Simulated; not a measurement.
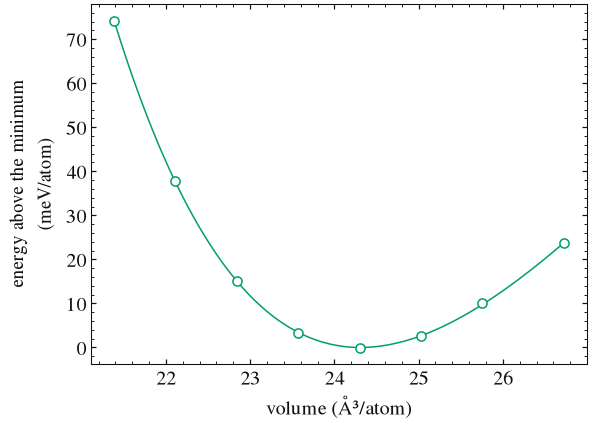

The picture above shows the energy above the minimum against volume for Te₂W, space group P6_3/mmc (No. 194).

Starting cell:
```cif
data_structure
_symmetry_space_group_name_H-M 'P 1'
_symmetry_Int_Tables_number 1
_cell_length_a 3.4999
_cell_length_b 3.4999
_cell_length_c 13.7432
_cell_angle_alpha 90.000
_cell_angle_beta 90.000
_cell_angle_gamma 120.000
_cell_volume 145.79
loop_
_atom_site_label
_atom_site_type_symbol
_atom_site_fract_x
_atom_site_fract_y
_atom_site_fract_z
_atom_site_occupancy
Te1 Te 0.33333 0.66667 0.88283 1
Te2 Te 0.66667 0.33333 0.11717 1
Te3 Te 0.66667 0.33333 0.38283 1
Te4 Te 0.33333 0.66667 0.61717 1
W1 W 0.33333 0.66667 0.25000 1
W2 W 0.66667 0.33333 0.75000 1
```

Method: third-order Birch-Murnaghan fit to density functional energies at scaled volumes of the given relaxed cell, shape and atoms relaxed at each volume (as far as symmetry leaves them free); energies count from the fitted minimum; plane waves with PAW datasets, Γ-centred k mesh. Level: PBE with D3(BJ), no spin polarisation.

| setting | value |
| --- | --- |
| wave cutoff | 420 eV |
| k mesh | 9×9×2 |
| occupations | Gaussian |
| smearing width | 0.02 eV |

From this curve and the settings, what does the calculation give for the pressure and gap on the k mesh at the same points?

The pressure falls from 9.75 GPa at volume 21.382 Å³/atom to −2.50 GPa at 26.728 Å³/atom, and changes sign near 24.30 Å³/atom. The gap on the k mesh stays open and runs from 0.424 eV at volume 21.382 Å³/atom to 1.001 eV at 26.728 Å³/atom.

```tsv
volume (Å³/atom)	pressure (GPa)	gap on the k mesh (eV)
21.382	9.75	0.424
22.111	6.39	0.594
22.840	3.70	0.668
23.569	1.62	0.736
24.298	0.00	0.795
25.027	-1.18	0.857
25.756	-1.96	0.919
26.728	-2.50	1.001
```

Caveats: a crossing between the sampled k points may be missed; odd k mesh can miss points on the zone edge; pressure derivative unusual.

Wall times with 6 atoms in the input, where recorded: PBE+D3(BJ) cell relaxation, 25 s; PBE+D3(BJ) fixed-volume relaxation (7 runs), 67 to 85 s each. They ran on one thread of Arm Neoverse V1. Launch command: `dft run input.yaml --threads 1 --pin off --max-ram 2560MiB --backend cpu --events-out ev --progress --plain --runs-dir out`. Each time covers all that its run computed. The hosts were shared, and the program was a development build.
